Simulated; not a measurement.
## A series of single points on NiSi

System: NiSi (P2/c, 4 atoms in the cell).
Method: DFT PBE, scalar-relativistic, plane waves, PAW, no spin polarisation.

The 5 runs differ only in the geometry, by a strain of the cell at fixed fractional positions. Against run 3, the strain is εxx = −0.02 η, εxy = η and εyy = −0.02 η. The structure derives from an entry of the Crystallography Open Database.

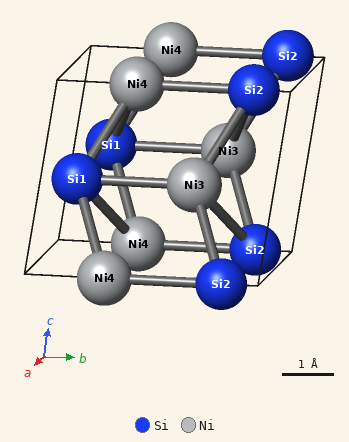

Figure 1. The structure of run 3 (ball-and-stick view of the cell of the calculation, set on other vectors, seen slightly off an axis; atoms are numbered from 1 in the order of the input). An atom can appear more than once, as a periodic image.

**Input of run 3**
```yaml
crystal:
  lattice:
    - [3.0552835648, 0.0572865668, 0.0]
    - [0.0610934011, 3.2583147277, 0.0]
    - [0.0, 0.0, 4.7093899524]
  atoms:
    - { symbol: Si, position: [0.5, 0.5, 0.8431827238] }
    - { symbol: Si, position: [0.0, 0.0, 0.1568172762] }
    - { symbol: Ni, position: [0.5, 0.5, 0.3423059774] }
    - { symbol: Ni, position: [0.0, 0.0, 0.6576940226] }
basis:
  ecutwfc: 420
kpoints:
  mp_grid: { grid: [16, 14, 10] }
hamiltonian:
  xc: pbe
scf:
  occupations: { method: gaussian, width: 0.15 }
output:
  forces: true
  stress: true
  eigenvalues: true
```

Command:
```bash
dft run input.yaml --threads 1 --pin off --max-ram 2560MiB --backend cpu --events-out ev --progress --plain --runs-dir out
```

Run 2 differs from it as follows:
```diff
-    - [3.0552835648, 0.0572865668, 0.0]
-    - [0.0610934011, 3.2583147277, 0.0]
+    - [3.0552835648, -0.1145731337, 0.0]
+    - [-0.1221868023, 3.2583147277, 0.0]
```

**Results, with one run withheld**

```tsv
run	strain parameter η (%)	free energy per atom, from the lowest run given (meV)	pressure (GPa)
1	−9.3783	91.01	6.00
2	−5.6270	?	?
3	0.0000	0.00	0.33
4	2.8110	31.17	2.28
5	4.6866	67.62	4.55
```

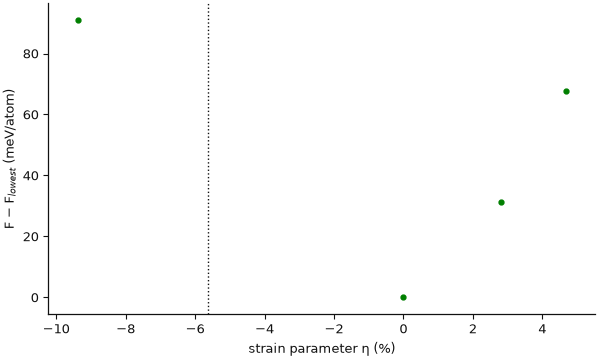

Figure 2. Free energy per atom of the runs given; the dotted line marks run 2.

Fit the runs given and predict run 2.

A quadratic polynomial in the coordinate, fitted to the 4 runs given, misses them by at most 0.22 meV per atom. With x = η + 0.4702, it reads F = −2.7369 + 4.7682 x + 1.7168 x² (meV per atom). At run 2 it gives 18.33 meV per atom, and the run itself gives 17.78. The fit has its minimum at η = −1.8589 %. The fit misses that run by 0.55 meV per atom.

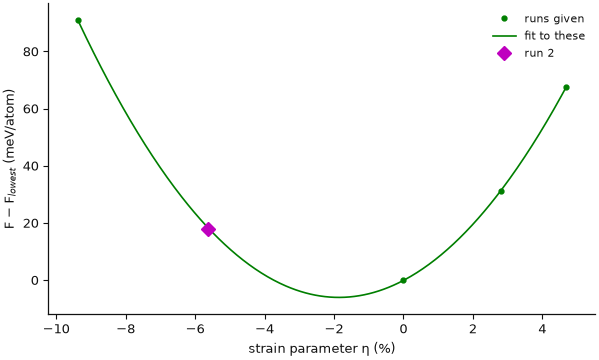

Figure 3. The fit and the withheld run.

**Output, shortened to warnings, some set-up lines, iterations and results (run 2)**
```
Basis set: ecut = 420 eV, 915 PW (Γ), exchange–correlation on 48×48×64 points (8 copies of the dense FFT grid, shifted against one another)
Symmetry: 4 space group operations
k-points: 684 of 2240
Initial density: superposition of atomic densities (neutral atoms: chi_scale 0, normalization atom), corrected by the library's trained network
[...]
SCF iter   1: F=—  HF=-12952.787463 eV  |F-HF|=—  |Δ(HF+E_count)|=         —  Δρ=4.66e-3  dr2=3.54e-3  ethr=1.77e-3  ⟨swp⟩=5.2  Hψ=77215  notcnv=0
SCF iter   2: F=—  HF=-12952.786757 eV  |F-HF|=—  |Δ(HF+E_count)|=   7.06e-4  Δρ=2.43e-3  dr2=1.34e-3  ethr=8.06e-6  ⟨swp⟩=2.0  Hψ=32193  notcnv=0
SCF iter   3: F=—  HF=-12952.786483 eV  |F-HF|=—  |Δ(HF+E_count)|=   2.74e-4  Δρ=6.32e-4  dr2=1.29e-4  ethr=3.04e-6  ⟨swp⟩=2.2  Hψ=25781  notcnv=0
SCF iter   4: F=—  HF=-12952.786468 eV  |F-HF|=—  |Δ(HF+E_count)|=   1.55e-5  Δρ=1.65e-4  dr2=1.46e-5  ethr=2.93e-7  ⟨swp⟩=2.4  Hψ=28832  notcnv=0
SCF iter   5: F=—  HF=-12952.786462 eV  |F-HF|=—  |Δ(HF+E_count)|=   6.01e-6  Δρ=1.05e-4  dr2=4.02e-6  ethr=3.33e-8  ⟨swp⟩=2.0  Hψ=27834  notcnv=0
SCF iter   6: F=—  HF=-12952.786461 eV  |F-HF|=—  |Δ(HF+E_count)|=   4.27e-7  Δρ=1.53e-5  dr2=1.61e-7  ethr=9.13e-9  ⟨swp⟩=1.2  Hψ=19255  notcnv=0
SCF iter   7: F=-12952.786461 eV  HF=-12952.786461 eV  |F-HF|=5.61e-9  |Δ(HF+E_count)|=   2.75e-8  Δρ=4.55e-6  dr2=6.20e-9  ethr=2.27e-10  ⟨swp⟩=5.6  Hψ=73369  notcnv=0
SCF 1 converged in 7 iterations: F = -12952.786461 eV  dr2 = 6.20e-9
SCF converged after 7 iterations
Free energy (F): -12952.786461 eV
Harris-Foulkes:  -12952.786461 eV  (|F-HF|=5.61e-9)
Internal energy: -12952.772261 eV  (E = F + TS)
E sigma→0 (E₀):  -12952.779361 eV
Entropy (-TS):   -0.014200 eV (-3.550 meV/atom)
Fermi energy:    15.571734 eV
--- Per-component energies (eV) ---
  E_band       = -617.008412
  E_kinetic    = 656.837941
  E_local      = -8956.324522  (includes V_loc(G=0)·N_el)
  E_nonlocal   = 1321.510699
  E_hartree    = 3869.881568
  E_xc         = -284.762623
  E_vxc        = -318.735643  (∫ρ·V_xc dr)
  E_paw        = -4287.121881  (= ΣΔE_a)
  E_vpaw       = -1060.067080  (= ΣTr[D̂ρ^β])
  E_aug_tail   = 0.001038  (compensation charges beyond the density's cutoff)
  E_ewald      = -5272.794482
  E_smearing   = -0.014200  (= −TS)
  E_closure    = -0.000000  (closes the sum)
  Σ components = -12952.786461   (vs F -12952.786461, Δ=0.00e0)
--- Forces (eV/Å), atoms counted from 1 ---
  atom   1  Si    -0.00000000     0.00000000     0.03145912
  atom   2  Si     0.00000000     0.00000000    -0.03145912
  atom   3  Ni     0.00000000     0.00000000     0.00332425
  atom   4  Ni    -0.00000000     0.00000000    -0.00332425
  max |Σ_I F_I| component: 6.94e-18 eV/Å
--- Stress (GPa, compression-positive) ---
        1.147063       8.610521       0.000000
        8.610520       2.057206       0.000000
        0.000000       0.000000       1.129319
  P = ⅓ Tr σ = 1.4445 GPa (14.445 kbar)
```

Notes: The run has no spin polarisation, so a magnetic state may lie lower.

Run times: 5 timed runs behind this (PBE single point; inputs of 4 atoms) took 42 to 45 s of wall time each (median 42 s), on one thread of Arm Neoverse V1. The hosts were shared, so the times are rough. The program was a development build.
